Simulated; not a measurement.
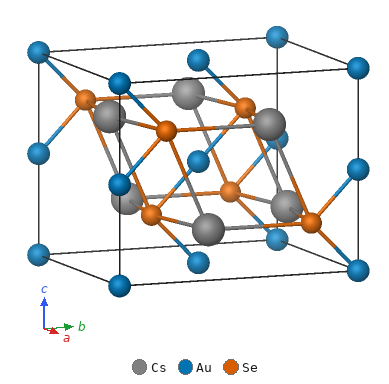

View slightly off an axis, drawn as a ball-and-stick model. Lines trace the edges of the conventional unit cell. Cell: a = 7.09 Å, b = 8.54 Å, c = 6.79 Å, α = 90.00°, β = 90.00°, γ = 90.00°.

Where the cell comes from: a structure as deposited in the Crystallography Open Database, scaled to 97.1 % of the listed volume. No relaxation was applied. The program was used for an electronic-structure calculation on it.

What structure is drawn here?

Chemical formula CsAuSe. The structure has Cmcm (No. 63) symmetry and a base-centred orthorhombic lattice. In the cell are 4 Cs, 4 Au, 4 Se, which makes 4 formula units. About every Au there are two Se in a linear arrangement at about 2.4 Å. The neighbours of Se are five Cs and two Au (about 3.6 to 3.7 Å to Cs, 2.4 Å to Au). With all bonds counted the structure is a three-dimensional framework. Leaving out the bonds to Cs, what remains is AuSe chains along [001].

Electronic-structure method: DFT, PAW plane waves, HSE06. Parameters: a 420 eV plane-wave basis, k-points about 0.58 Å⁻¹ apart, Methfessel-Paxton smearing of 0.011 eV, no spin polarisation.

What does the calculation say: metal or gapped?

A semiconductor at this level, with a gap of 2.52 eV on the k-mesh.

What are the atomic charges by Bader's partition?

Cs +0.80 e; Au -0.17 e; Se -0.63 e.

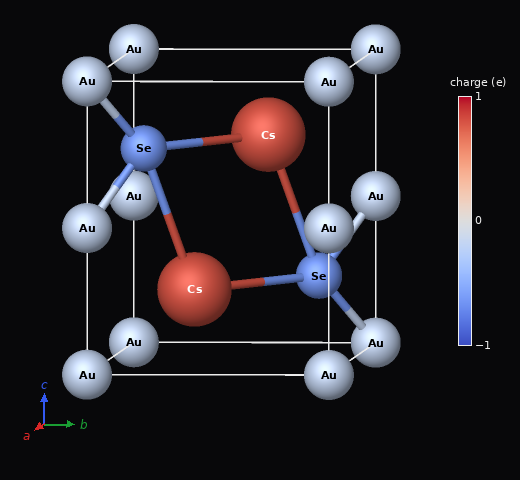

The atoms coloured by those charges. The run's cell of 6 atoms is drawn, so axes and origin can differ from the first picture.

Is this an equilibrium geometry for the method given?

No. The largest force is 0.76 eV/Å, on Se. The pressure is 3.0 GPa, so the cell would expand.

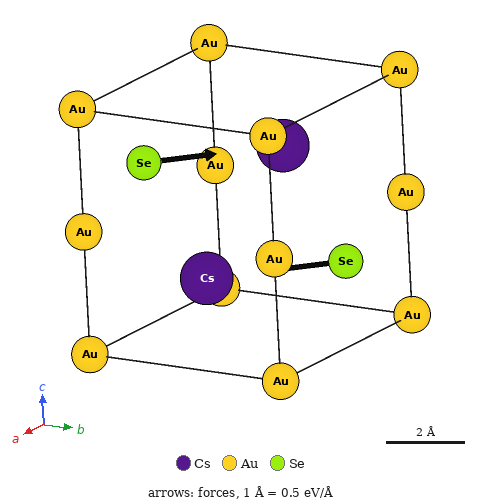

The forces as arrows. The run's cell of 6 atoms is drawn, so axes and origin can differ from the first picture.

Run time: the run behind this (6 atoms in its input) needed 56 s on 2 threads (processor not recorded). The program was a development build.
